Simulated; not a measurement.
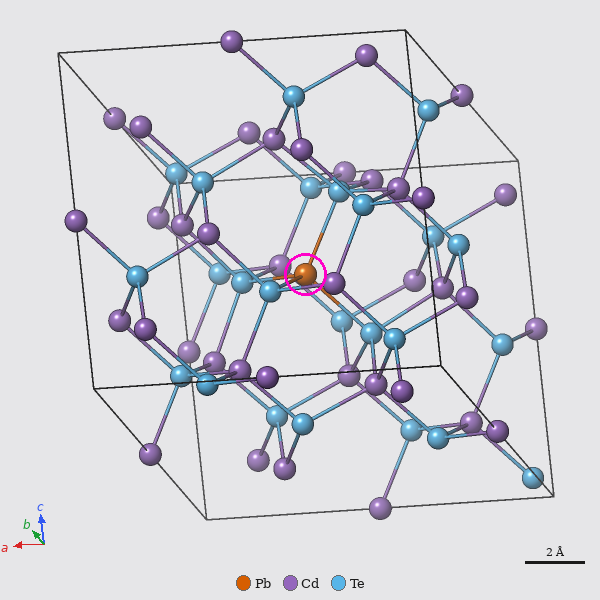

The crystal in a ball-and-stick representation, seen from a general direction. The supercell is drawn as a box. The host is CdTe, in a cell of 48 sites, and the cell carries a charge of +1. A ring marks the defect's site.

> Where does the cell differ from the host, and how?

Lead on a cadmium site (a substitutional impurity). It is bonded to four Te in a tetrahedral arrangement at about 3.0 Å.

The calculation used DFT PBE, scalar-relativistic, plane waves, PAW, with a kinetic-energy cutoff of 420 eV, a 2×2×2 grid in reciprocal space, Gaussian smearing of 0.01 eV, collinear spins.

> Is there a net moment in the defective cell?

Yes, a net moment of 1.0 μB per cell in this solution.

The atoms were relaxed in the host's cell with DFT PBE, scalar-relativistic, plane waves, PAW.

Timing: the PBE relaxation behind this (48 atoms in its input) took 14 min on 4 threads of Intel Xeon 6975P-C (Granite Rapids), with a peak memory of 7.7 GiB. The machine was shared with other jobs. The program was a development build.
